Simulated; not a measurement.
Structure data:

```
Hf N
1.0
     5.30045    0.00000    0.00000
    -2.65023    4.59033    0.00000
     0.00000    0.00000    2.96952
Hf N
3 3
Cartesian
  0.0000 3.0602 1.4848
  2.6502 1.5301 1.4848
  0.0000 0.0000 0.0000
  2.0823 0.0000 0.0000
  1.6091 2.7870 0.0000
  -1.0411 1.8033 0.0000
```

Interpret the file: composition, symmetry and coordination.

The solid is HfN. Space group: P-62m (No. 189). Lattice: primitive hexagonal. In the cell are 3 Hf, 3 N, which makes 3 formula units. The neighbours of N are five Hf at 2.08 to 2.21 Å. Hf takes two kinds of site: 2d with six N and five Hf (2.21 Å to N, 2.97 to 3.06 Å to Hf); 1a with three N and two Hf in a distorted trigonal bipyramidal arrangement (2.08 Å to N, 2.97 Å to Hf). Some metal-metal contacts may not be counted. The bonds build a three-dimensional framework.

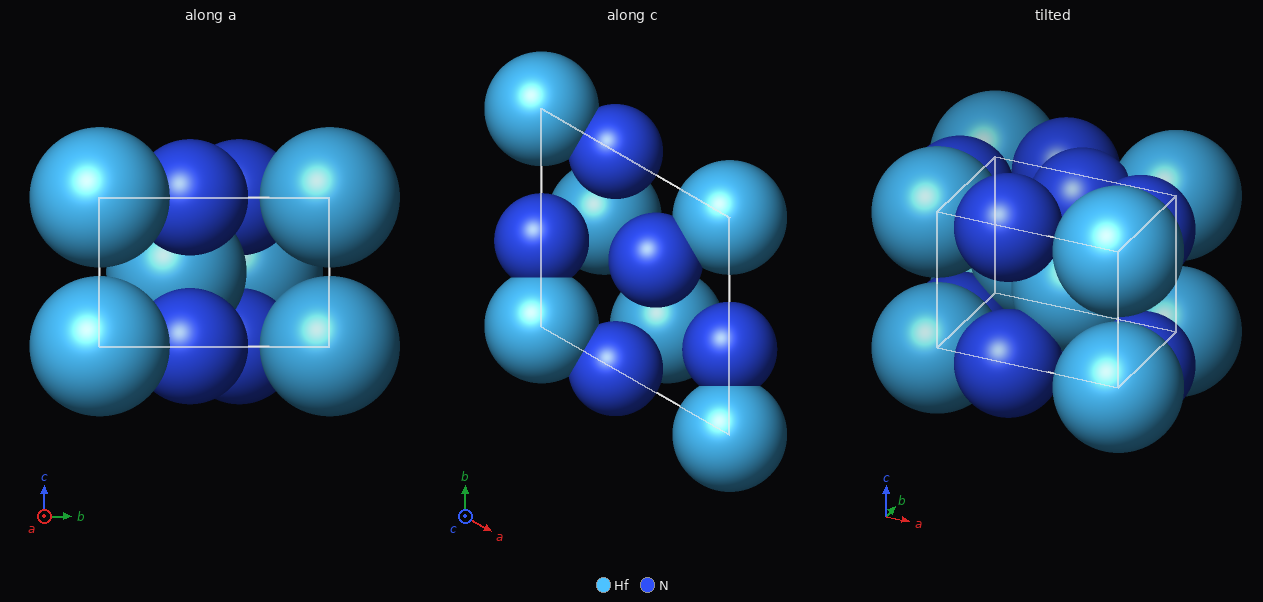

A space-filling rendering, viewed along the a axis, along the c axis and slightly off an axis. The parallelepiped is the conventional unit cell.

It goes back to a structure as deposited in the Crystallography Open Database, with elements exchanged, so it need not be a known form of the compound. The cell was then strained or its atoms displaced on purpose. It was run through an electronic-structure code as a DFT input.

At this level of theory the cell isn't at rest (compressed, at 11 GPa and forces up to 0.7 eV/Å), so its distances can differ from those at equilibrium, the more so the softer the solid.

The PBEsol single point behind this (6 atoms in its input) needed 37 s of wall time on one thread (processor not recorded). The program was a development build.
